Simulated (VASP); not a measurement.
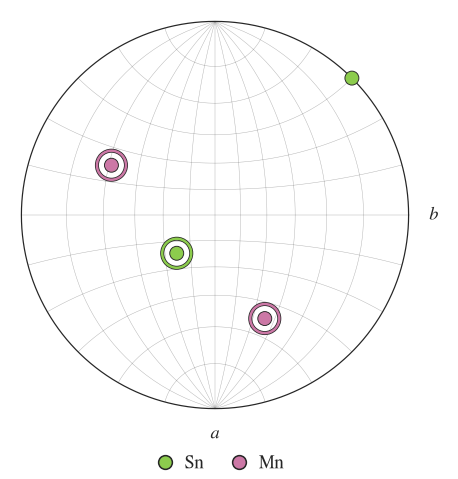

Directions from one tin atom at (0.162, 0.338, 1/2) to its bonded neighbours, in stereographic projection down c (filled: above the plane of the page or in it, open: below). Crystal: MnSn₂, an entry of the Crystallography Open Database, as set up for an electronic-structure calculation. Symmetry computed with spglib at a tolerance of 0.002 Å; standard conventional cell.

Neighbours are counted up to 3.25 Å for Sn, 3.18 Å for Mn.

```
CELL_PARAMETERS angstrom
6.65900 0.00000 0.00000
0.00000 6.65900 0.00000
0.00000 0.00000 5.44700
ATOMIC_POSITIONS crystal
Sn 0.16230 0.33770 0.50000
Sn 0.33770 0.83770 0.50000
Sn 0.33770 0.16230 0.00000
Sn 0.16230 0.66230 0.00000
Mn 0.00000 0.00000 0.75000
Mn 0.00000 0.00000 0.25000
Sn 0.66230 0.83770 0.00000
Sn 0.83770 0.33770 0.00000
Sn 0.83770 0.66230 0.50000
Sn 0.66230 0.16230 0.50000
Mn 0.50000 0.50000 0.25000
Mn 0.50000 0.50000 0.75000
```

**How many neighbours are there, and at what angles?**

7: 4 Mn at 2.84 Å, 1 Sn at 3.06 Å, 2 Sn at 3.19 Å. Angles between bonds: 56° (4×), 57° (2×), 105° (4×), 107° (4×), 112° (2×), 118° (1×), 121° (2×), 146° (2×).

**What is the site's symmetry in the crystal?**

Point group mm2 (C2v), order 4: one twofold axis, two mirror planes. In I4/mcm (No. 140) this is Wyckoff position 8h.

Time and hardware: the PBE single point behind this (6 atoms in its input) took 3.4 min of wall time on one MPI rank of Intel Xeon 6975P-C (Granite Rapids). Command: `mpirun -np 1 vasp_std > vasp.out`. The host was shared with other jobs.
